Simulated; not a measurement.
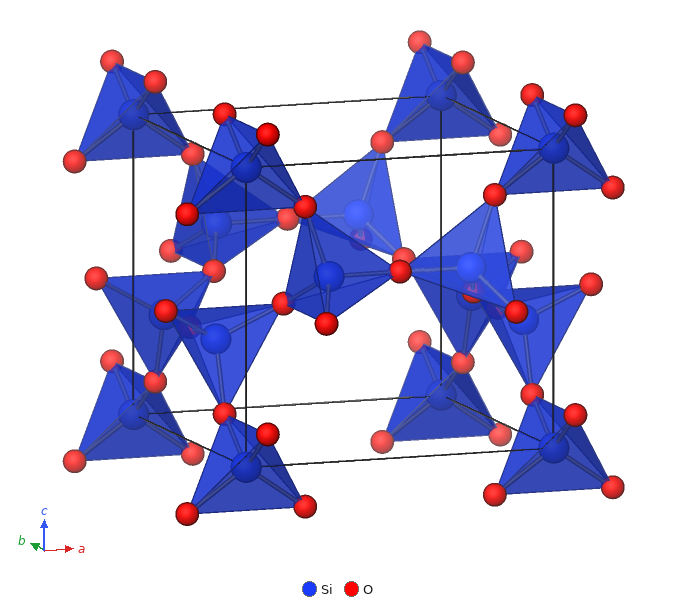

Drawn in the polyhedral manner and seen slightly off an axis. The edges of the conventional unit cell are marked. A few atoms beyond the faces are included.

SiO₂, space group P-4m2 (No. 115), a = 6.911 Å, b = 6.911 Å, c = 6.420 Å, α = 90.00°, β = 90.00°, γ = 90.00°. Origin of the cell: a structure listed in the Materials Project. Earlier steps of the study may have refined or changed the cell and positions. An electronic-structure calculation with the program was run on it.

This one geometry was computed with an electronic-structure code (DFT, plane waves, PAW) at four levels of theory: PBE0, HSE06, r2SCAN and PBE. It was relaxed beforehand with r2SCAN.

Which level gives the highest pressure at this volume, and what does that say about its equilibrium volume?

Answer. Highest: PBE (3.0 GPa), which points to the largest equilibrium volume. Lowest, with the smallest volume: PBE0 (-0.2 GPa), HSE06 (-0.2 GPa) and r2SCAN (0.0 GPa). Levels within 0.5 GPa of each other can't be told apart.

How does the band gap change with the level of theory?

Answer. PBE: a gap of 5.62 eV, indirect; r2SCAN: a gap of 6.42 eV, indirect; HSE06: a gap of 7.33 eV, indirect; PBE0: a gap of 8.09 eV, indirect.

Collect the results in a table.

Answer.
| level | cutoff (eV) | k-mesh of the run's cell | gap (eV) | pressure (GPa) |
| --- | --- | --- | --- | --- |
| PBE0 | 420 | 2×2×2 | 8.09 | -0.2 |
| HSE06 | 420 | 2×2×2 | 7.33 | -0.2 |
| r2SCAN | 500 | 4×4×4 | 6.42 | 0.0 |
| PBE | 420 | 4×4×4 | 5.62 | 3.0 |

Gaps are taken on the k-mesh or band path of each run.

Wall time of the runs with 15 atoms in the input: PBE band structure, 8.1 s; r2SCAN single point, 13 s; PBE0 single point, 36 s; HSE06 single point, 42 s. They ran on one NVIDIA H100 GPU, with 2 threads of AMD EPYC 7R13 (Zen 3). Each time covers all that its run computed. The hosts were shared with other jobs. The program was a development build.
